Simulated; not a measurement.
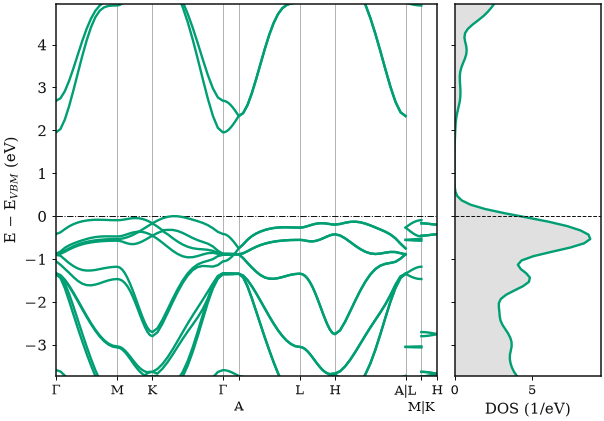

Band structure and density of states. Energies are counted from the top of the valence band. The DOS curve is built from the levels of the k mesh with Gaussians 0.55 eV wide, which also blur the band edges; ripples of that width can come from the mesh.

What lattice type does the k path imply?

Answer. A hexagonal (primitive) lattice: the path Γ–M–K–Γ–A–L–H–A|L–M|K–H runs through the special points of its Brillouin zone.

This input was run:

```yaml
crystal:
  lattice:
    - [3.2305756168, 0.0, 0.0]
    - [-1.6152878084, 2.797760553, 0.0]
    - [0.0, 0.0, 10.790562]
  atoms:
    - { symbol: Sn, position: [0.0, 0.0, 0.0] }
    - { symbol: Sn, position: [0.0, 0.0, 0.5] }
    - { symbol: O, position: [0.3333333333, 0.6666666667, 0.905862] }
    - { symbol: O, position: [0.3333333333, 0.6666666667, 0.594138] }
    - { symbol: O, position: [0.6666666667, 0.3333333333, 0.094138] }
    - { symbol: O, position: [0.6666666667, 0.3333333333, 0.405862] }
hamiltonian:
  xc: lda
  pseudopotentials: { kind: paw }
kpoints:
  mp_grid: { grid: [9, 9, 3] }
  band_path:
    path:
      - [[0.0, 0.0, 0.0], [0.5, 0.0, 0.0], [0.3333333333, 0.3333333333, 0.0], [0.0, 0.0, 0.0], [0.0, 0.0, 0.5], [0.5, 0.0, 0.5], [0.3333333333, 0.3333333333, 0.5], [0.0, 0.0, 0.5]]
      - [[0.5, 0.0, 0.5], [0.5, 0.0, 0.0]]
      - [[0.3333333333, 0.3333333333, 0.0], [0.3333333333, 0.3333333333, 0.5]]
    npoints: 14
scf:
  occupations: { method: fermi_dirac, width: 0.05 }
  n_extra_bands: 15
output:
  forces: true
  stress: true
  eigenvalues: true
  fatbands: true
```

System: SnO2, space group P6_3/mmc, 6 atoms in the cell.

Level of theory: LDA, built-in PAW, no spin polarisation, no spin-orbit coupling, 9×9×3 k mesh, 420 eV cutoff, Fermi-Dirac smearing of 0.05 eV.

Is there a gap? Give its size, its kind and where the band edges lie.

Answer. The material is gapped. The gap along this path is 1.95 eV and indirect, from the valence-band top between K and Γ to the conduction-band bottom at Γ; the smallest direct gap is 2.37 eV, at Γ. At M the top valence band lies only 0.09 eV lower.

What are the direct gaps at Γ and A?

Answer. The direct gaps are 2.37 eV at Γ and 3.08 eV at A.

Where is the tallest peak of the filled states in the window?

Answer. Within the window shown, the tallest peak of the filled states lies 0.5 eV under the valence-band top, at about 8.8 states per eV and cell.

The PAW data sets were made with another functional. LDA, GGA and most meta-GGA functionals understate gaps. The cell is at −8 GPa in this functional. The usual form of SnO2 is rutile.

Time and hardware: a run of the LDA band structure behind this (6 atoms in its input) took 13 s of wall time on 2 threads of Arm Neoverse V2. The command was `dft run input.yaml --threads 2 --pin off --max-ram 5632MiB --backend cpu --events-out ev --progress --plain --runs-dir out`. The host was shared, and the program was a development build.
